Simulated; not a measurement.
**Single-point calculation, with input and output: LaIn$_{12}$Ga$_{11}$N$_{24}$ (part 2 of 2)**

LaIn$_{12}$Ga$_{11}$N$_{24}$ (defect cell, 48 atoms in the cell); DFT PBE, scalar-relativistic, plane waves, PAW, spin-polarised; cutoff 420 eV, 2×2×2 k-mesh, Gaussian smearing of 0.05 eV, collinear spins. The structure derives from a Materials Project entry.

### Output, continued
```
  k-point 0 ↑: bands = ["-20.9238", "-6.1456", "-5.9780", "-5.9482", "-5.5202", "-5.4515", "-5.4441", "-5.4307", "-5.4173", "-5.4161", ... 54 levels left out ..., "-3.8402", "-3.8369", "-3.8312", "-3.8124", "-3.7703", "-3.7660", "-3.7622", "-3.7556", "-3.7485", "-3.7343", "-3.7261", "-3.7162", "-3.7055", "-3.7042", "-3.6930", "-3.6928", "-3.6359", "-3.6340", "-3.6205", "-3.6159", "-3.6111", "-3.5978", "-3.5894", "-3.5842", "-3.5697", "-3.5695", "-3.5552", "-3.5511", "-3.5486",
      "-3.5428", "-3.5364", "-3.5319", "-3.5224", "-3.5054", "-3.5025", "-3.4915", "-3.4909", "-3.4864", "-3.4828", "-3.4824", "-3.4777", "-3.4730", "-3.4518", "-3.4276", "-3.4212", "-3.4080", "-3.3995", "-3.3817", "-3.3759", "-3.3750", "-3.3704", "-3.3699", "-3.3636", "-3.2939", "-3.2859", "-3.2760", "-3.0869", "-3.0812", "-2.8172", "-2.7669", "-2.6688", "-2.5539", "-2.3812", "-2.3727", "-2.3629", "-2.2254", "-2.1487", "-2.1291", "-2.0822",
      "-1.9820", "-1.7466", "-1.7315", "-1.6110", "-1.5988", "-1.4757", "-1.3843", "-1.3696", "-1.3182", "-1.1290", "3.3083", "3.3895", "3.5329", "3.7395", "3.9502", "4.0059", "4.0172", "4.0980", "4.2538", "4.5245", "4.5699", "4.6610", "4.6843", "4.8651", "5.0352", "5.0712", "5.1611", "5.1633", "5.3120", "5.4052", "5.4232", "5.4666", "5.7439", "5.8080", "5.9440", "6.3583", "6.3891", "6.7717", "6.9659", "6.9758",
      "7.0003", "7.0577", "7.1632", "7.2464", "7.2726", "7.2920", "7.2943", "7.3066", "7.4491", "7.4584", "7.4748", "7.4964", "7.5191", "7.5500", "7.5793", "7.6006", "7.6299", "7.9441", "7.9633", "8.0119", "8.0292", "8.0469", "8.0540", "8.1126", "8.1944", "8.1981", "8.2011", "8.2646", "8.2966", "8.3490", "8.4878", "8.6104", "8.6172", "8.7013", "8.7192", "8.7611", "9.0178", "9.0920", "9.1289", "9.3362",
      "9.6042", "9.6071", "10.0755", "12.7121", "12.7258", "12.8418", "12.9937", "13.1411", "13.1925", "13.2522", "13.3278", "13.3311", "13.4167", "13.4735", "13.6716", "13.7578", "13.8825", "13.9819", "14.0236", "14.0349", "14.0792", "14.1406", "14.1733", "14.2443", "14.5041", "14.6062", "14.6361", "14.6827", "14.8221", "15.0263", "15.0704", "15.2896", "15.3374", "15.3872", "15.5388", "15.6458", "15.7146", "15.7397", "15.8991", "15.9347",
      "16.0457", "16.1320", "16.1870", "16.2165", "16.4386", "16.4609", "16.6456", "16.7075", "16.8540", "16.8885", "16.9236"]
  k-point 1 ↑: bands = ["-20.9238", "-6.1456", "-5.9880", "-5.9486", "-5.4748", "-5.4562", "-5.4364", "-5.4327", "-5.4226", "-5.4067", ... 54 levels left out ..., "-3.8371", "-3.8301", "-3.8279", "-3.8246", "-3.8241", "-3.7639", "-3.7631", "-3.7559", "-3.7517", "-3.7389", "-3.7225", "-3.6951", "-3.6820", "-3.6750", "-3.6603", "-3.6553", "-3.6480", "-3.6377", "-3.6232", "-3.6117", "-3.6061", "-3.5962", "-3.5898", "-3.5828", "-3.5793", "-3.5623", "-3.5622", "-3.5608", "-3.5527",
      "-3.5450", "-3.5362", "-3.5326", "-3.5304", "-3.5279", "-3.5216", "-3.5204", "-3.5057", "-3.5005", "-3.5001", "-3.4915", "-3.4904", "-3.4743", "-3.4647", "-3.4219", "-3.4012", "-3.3946", "-3.3889", "-3.3859", "-3.3739", "-3.3675", "-3.3585", "-3.3485", "-3.3430", "-3.3351", "-3.3304", "-3.3246", "-3.3167", "-2.8920", "-2.8800", "-2.5879", "-2.4763", "-2.4664", "-2.4237", "-2.4198", "-2.3769", "-2.1468", "-2.1249", "-1.9756", "-1.9311",
      "-1.9187", "-1.8932", "-1.8548", "-1.8361", "-1.7453", "-1.6136", "-1.4230", "-1.2668", "-1.2193", "-1.1782", "3.4058", "3.7060", "3.7534", "3.8011", "3.8631", "3.9542", "4.0378", "4.0455", "4.1380", "4.5214", "4.5610", "4.6032", "4.6543", "4.6921", "4.8703", "4.9392", "4.9687", "5.0364", "5.2018", "5.4826", "5.6042", "5.7426", "5.7972", "5.9656", "6.0761", "6.1045", "6.2436", "6.5720", "6.6058", "6.8631",
      "7.1350", "7.2081", "7.2338", "7.2806", "7.3494", "7.3957", "7.4136", "7.4864", "7.5261", "7.5647", "7.6085", "7.6458", "7.7118", "7.7465", "7.7900", "7.7939", "7.8170", "7.8293", "7.8739", "7.8864", "7.9218", "7.9351", "7.9613", "7.9864", "8.0195", "8.0726", "8.1343", "8.2003", "8.2030", "8.2516", "8.2594", "8.3351", "8.6504", "8.6894", "8.7497", "8.9387", "8.9865", "9.0796", "9.2188", "9.2788",
      "9.3657", "9.4655", "11.3423", "11.4341", "12.9682", "13.0767", "13.0854", "13.1883", "13.2077", "13.3494", "13.4808", "13.5320", "13.6623", "13.6647", "13.7597", "13.8194", "13.8685", "13.9800", "13.9877", "14.0564", "14.0719", "14.1297", "14.2680", "14.3138", "14.3452", "14.3917", "14.4800", "14.5302", "14.6062", "14.7825", "14.8755", "14.9523", "15.1185", "15.3444", "15.4287", "15.6752", "15.7327", "15.8060", "15.8597", "15.9435",
      "15.9941", "16.1779", "16.2512", "16.3867", "16.4016", "16.4373", "16.5093", "16.7103", "16.7777", "16.9746", "16.9889"]
  k-point 2 ↑: bands = ["-20.9237", "-6.1543", "-5.9763", "-5.9582", "-5.4613", "-5.4528", "-5.4254", "-5.4188", "-5.4090", "-5.4044", ... 54 levels left out ..., "-3.8387", "-3.8338", "-3.8255", "-3.8139", "-3.7952", "-3.7636", "-3.7620", "-3.7602", "-3.7559", "-3.7512", "-3.7201", "-3.6949", "-3.6707", "-3.6653", "-3.6489", "-3.6467", "-3.6347", "-3.6214", "-3.6074", "-3.6008", "-3.5958", "-3.5920", "-3.5876", "-3.5801", "-3.5743", "-3.5673", "-3.5642", "-3.5574", "-3.5547",
      "-3.5512", "-3.5450", "-3.5390", "-3.5378", "-3.5340", "-3.5239", "-3.5216", "-3.5100", "-3.5072", "-3.5037", "-3.4999", "-3.4942", "-3.4809", "-3.4680", "-3.4210", "-3.4010", "-3.3914", "-3.3863", "-3.3774", "-3.3716", "-3.3656", "-3.3608", "-3.3514", "-3.3419", "-3.3388", "-3.3339", "-3.3241", "-3.3185", "-3.1628", "-3.1433", "-2.6140", "-2.5256", "-2.5136", "-2.5021", "-2.3711", "-2.3047", "-2.1752", "-2.1467", "-2.0203", "-1.9812",
      "-1.9445", "-1.7589", "-1.6513", "-1.6291", "-1.5357", "-1.4881", "-1.4499", "-1.3734", "-1.3215", "-1.1075", "3.5815", "3.7161", "3.7292", "3.8020", "3.8191", "3.8992", "3.9415", "4.1817", "4.2259", "4.2709", "4.3390", "4.5246", "4.5392", "4.8035", "4.8218", "4.8843", "4.9351", "4.9747", "5.0494", "5.6768", "5.8282", "5.9552", "5.9885", "6.1873", "6.3244", "6.4223", "6.4565", "6.5499", "6.5829", "6.7563",
      "6.8010", "6.8523", "6.9284", "6.9560", "7.0281", "7.0398", "7.0832", "7.0925", "7.2453", "7.3787", "7.4560", "7.5182", "7.5525", "7.5768", "7.7089", "7.7844", "7.8354", "7.8877", "8.0147", "8.0976", "8.1156", "8.1630", "8.1989", "8.2204", "8.2332", "8.2543", "8.3372", "8.3911", "8.4571", "8.4738", "8.4973", "8.6065", "8.6777", "8.8131", "8.8593", "8.9133", "8.9765", "9.0271", "9.1083", "9.1685",
      "9.2526", "9.3329", "11.9732", "12.0402", "12.2630", "12.5594", "12.7551", "12.7591", "13.0791", "13.1640", "13.4947", "13.6004", "13.6624", "13.7236", "13.7936", "13.8544", "13.9312", "14.0039", "14.0524", "14.0639", "14.1040", "14.1728", "14.2211", "14.3620", "14.4837", "14.5881", "14.6497", "14.6888", "14.9177", "14.9996", "15.0668", "15.2230", "15.3224", "15.4454", "15.5550", "15.6867", "15.8254", "15.9124", "15.9576", "16.0386",
      "16.0861", "16.2742", "16.3058", "16.3577", "16.4183", "16.4700", "16.5448", "16.6607", "16.6724", "16.7096", "16.7464"]
  k-point 7 ↓: bands = ["-20.9237", "-6.1534", "-5.9754", "-5.9653", "-5.4701", "-5.4468", "-5.4442", "-5.4199", "-5.4047", "-5.4019", ... 54 levels left out ..., "-3.8409", "-3.8404", "-3.8178", "-3.7745", "-3.7644", "-3.7642", "-3.7634", "-3.7428", "-3.7361", "-3.7252", "-3.7159", "-3.7125", "-3.6991", "-3.6974", "-3.6922", "-3.6357", "-3.6338", "-3.6250", "-3.6221", "-3.6066", "-3.6060", "-3.5979", "-3.5906", "-3.5785", "-3.5754", "-3.5724", "-3.5599", "-3.5490", "-3.5450",
      "-3.5424", "-3.5289", "-3.5254", "-3.5178", "-3.5065", "-3.5064", "-3.4996", "-3.4942", "-3.4842", "-3.4815", "-3.4717", "-3.4708", "-3.4656", "-3.4383", "-3.4339", "-3.4245", "-3.4093", "-3.4047", "-3.3935", "-3.3810", "-3.3714", "-3.3714", "-3.3685", "-3.3484", "-3.2960", "-3.2848", "-3.2762", "-3.1629", "-3.1217", "-3.1124", "-3.0210", "-2.9997", "-2.7120", "-2.6099", "-2.3742", "-2.2771", "-2.1606", "-2.1272", "-2.1098", "-1.8526",
      "-1.8279", "-1.6224", "-1.5769", "-1.5628", "-1.5017", "-1.4412", "-1.3497", "-1.3482", "-1.2745", "-1.0462", "3.4143", "3.5418", "3.6392", "3.6951", "3.9382", "3.9576", "4.0038", "4.0075", "4.1552", "4.3704", "4.3707", "4.5310", "4.6177", "4.8270", "4.8957", "5.3285", "5.3773", "5.5347", "5.6110", "5.6185", "5.6805", "5.6985", "5.7595", "5.9069", "6.0139", "6.0733", "6.1749", "6.1826", "6.2688", "6.3331",
      "6.4401", "6.5011", "6.5150", "7.0357", "7.0759", "7.1654", "7.2111", "7.2658", "7.3537", "7.3837", "7.4891", "7.5032", "7.5583", "7.5707", "7.7609", "7.7888", "7.8709", "8.0168", "8.0332", "8.0723", "8.1364", "8.2214", "8.2263", "8.3189", "8.4075", "8.4417", "8.4841", "8.6000", "8.6572", "8.6714", "8.6910", "8.7130", "8.7264", "8.7494", "8.7615", "8.7921", "8.7944", "8.9771", "9.0476", "9.1493",
      "9.4154", "9.4307", "12.2201", "12.6623", "12.7096", "12.8034", "12.8321", "12.9082", "13.1071", "13.2953", "13.3453", "13.4569", "13.4891", "13.7178", "13.8184", "13.8978", "13.9402", "13.9882", "14.0334", "14.0546", "14.0818", "14.2352", "14.2444", "14.4952", "14.6364", "14.6553", "14.7616", "14.8540", "14.8922", "14.9337", "15.0694", "15.1762", "15.1825", "15.2899", "15.3102", "15.4291", "15.5366", "15.5675", "15.5906", "15.8289",
      "15.9552", "16.0482", "16.1559", "16.2836", "16.2953", "16.4892", "16.5344", "16.5783", "16.5891", "16.6483", "16.7416"]
--- Löwdin populations: 48 sites ---
  site symbol       q [e]    m [muB]
     0     In     12.0996     0.0000
     1     In     12.1102     0.0000
     2     In     12.1024     0.0000
     3     In     12.0984     0.0000
     4     In     12.0838    -0.0000
     5     In     12.0945    -0.0000
     6     In     12.0847    -0.0000
     7     In     12.0847    -0.0000
     8     In     12.0838    -0.0000
     9     In     12.0945    -0.0000
    10     In     12.0983     0.0000
    11     In     12.1024     0.0000
    12     La     10.2000     0.0000
    13     Ga     12.2616    -0.0000
    14     Ga     12.2876     0.0000
    15     Ga     12.2905     0.0000
    16     Ga     12.2759    -0.0000
    17     Ga     12.2831     0.0000
    18     Ga     12.2672    -0.0000
    19     Ga     12.2672    -0.0000
    20     Ga     12.2759    -0.0000
    21     Ga     12.2831     0.0000
    22     Ga     12.2904     0.0000
    23     Ga     12.2876     0.0000
    24      N      5.8181     0.0000
    25      N      5.7746    -0.0000
    26      N      5.8303     0.0000
    27      N      5.8311     0.0000
    28      N      5.8286     0.0000
    29      N      5.8362     0.0000
    30      N      5.8303    -0.0000
    31      N      5.8303     0.0000
    32      N      5.8286     0.0000
    33      N      5.8362     0.0000
    34      N      5.8311     0.0000
    35      N      5.8303     0.0000
    36      N      5.7154    -0.0000
    37      N      5.7355     0.0000
    38      N      5.7139    -0.0000
    39      N      5.7389     0.0000
    40      N      5.7354     0.0000
    41      N      5.7313     0.0000
    42      N      5.7364     0.0000
    43      N      5.7363     0.0000
    44      N      5.7355     0.0000
    45      N      5.7313     0.0000
    46      N      5.7389     0.0000
    47      N      5.7139    -0.0000
  spilling = 0.002149 (of n_electrons = 430.000000)
--- Bader charges: 48 sites ---
  site symbol  charge [e]  shift [e]    m [muB]
     0     In      1.4499     0.0024     0.0000
     1     In      1.4376     0.0022     0.0000
     2     In      1.4413     0.0024     0.0000
     3     In      1.4459     0.0023     0.0000
     4     In      1.4592     0.0022     0.0000
     5     In      1.4475     0.0022     0.0000
     6     In      1.4550     0.0023     0.0000
     7     In      1.4550     0.0023     0.0000
     8     In      1.4593     0.0022     0.0000
     9     In      1.4475     0.0022     0.0000
    10     In      1.4460     0.0023     0.0000
    11     In      1.4412     0.0024     0.0000
    12     La      1.8351     0.0005     0.0000
    13     Ga      1.5213     0.0082     0.0000
    14     Ga      1.5211     0.0096     0.0000
    15     Ga      1.5188     0.0095     0.0000
    16     Ga      1.5391     0.0104     0.0000
    17     Ga      1.5227     0.0095     0.0000
    18     Ga      1.5259     0.0091     0.0000
    19     Ga      1.5260     0.0091     0.0000
    20     Ga      1.5391     0.0104     0.0000
    21     Ga      1.5228     0.0095     0.0000
    22     Ga      1.5189     0.0095     0.0000
    23     Ga      1.5210     0.0096     0.0000
    24      N     -1.4875     0.0040     0.0000
    25      N     -1.5248     0.0024     0.0000
    26      N     -1.4901     0.0050     0.0000
    27      N     -1.4897     0.0051     0.0000
    28      N     -1.4886     0.0049     0.0000
    29      N     -1.4939     0.0057     0.0000
    30      N     -1.4894     0.0051     0.0000
    31      N     -1.4894     0.0051     0.0000
    32      N     -1.4886     0.0049     0.0000
    33      N     -1.4939     0.0057     0.0000
    34      N     -1.4898     0.0051     0.0000
    35      N     -1.4901     0.0050     0.0000
    36      N     -1.5519     0.0052     0.0000
    37      N     -1.4876     0.0052     0.0000
    38      N     -1.5502     0.0056     0.0000
    39      N     -1.4945     0.0067     0.0000
    40      N     -1.4944     0.0066     0.0000
    41      N     -1.4869     0.0055     0.0000
    42      N     -1.4948     0.0069     0.0000
    43      N     -1.4948     0.0069     0.0000
    44      N     -1.4944     0.0066     0.0000
    45      N     -1.4869     0.0055     0.0000
    46      N     -1.4945     0.0067     0.0000
    47      N     -1.5502     0.0056     0.0000
  estimated error of the sums over rays = 4.8e-4 e
```

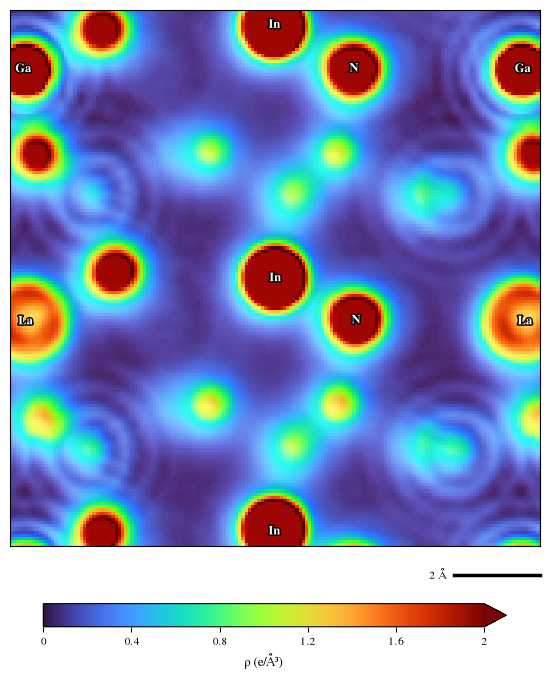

Fig. 1: Valence charge density (pseudo) on the (110) plane of the calculation cell. The section cuts through In, La, Ga and N sites. In–N (2.13 Å): the density is about 0.61 e/Å³ at the midpoint. In–N (2.13 Å): ρ at the midpoint is about 0.61 e/Å³. The density dies away to nearly zero in the voids. The fields are those of the smooth PAW valence density.

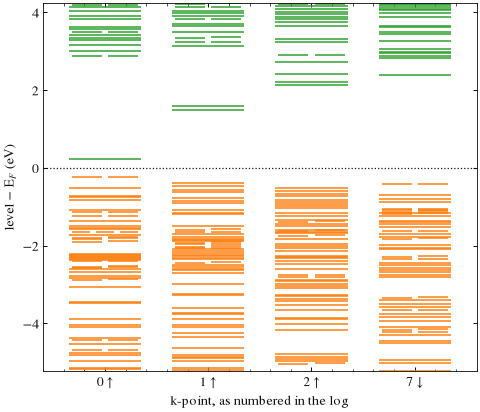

Fig. 2: Kohn–Sham levels near the Fermi level (dotted) at the few k-points that the log prints; levels within 0.02 eV of each other stand side by side. Among these points the highest filled and lowest empty levels are 0.47 eV apart, which is the gap on the mesh.

### Key numbers

```csv
quantity,value
outcome,converged
electrons treated,430
free energy,−124259.3354 eV
Fermi energy,9.842 eV
gap on the k-point mesh,0.47 eV
net moment of the cell,0.00 μB
integrated absolute moment,0.00 μB
largest force (length of the vector),0.016 eV/Å
hardware,"8 threads of Arm Neoverse N1, 98 GiB of memory available, shared host"
wall time,4.1 min (CPU time 32 min)
peak memory,6.9 GiB
```

Warnings of the run: starting moments were lost or changed.
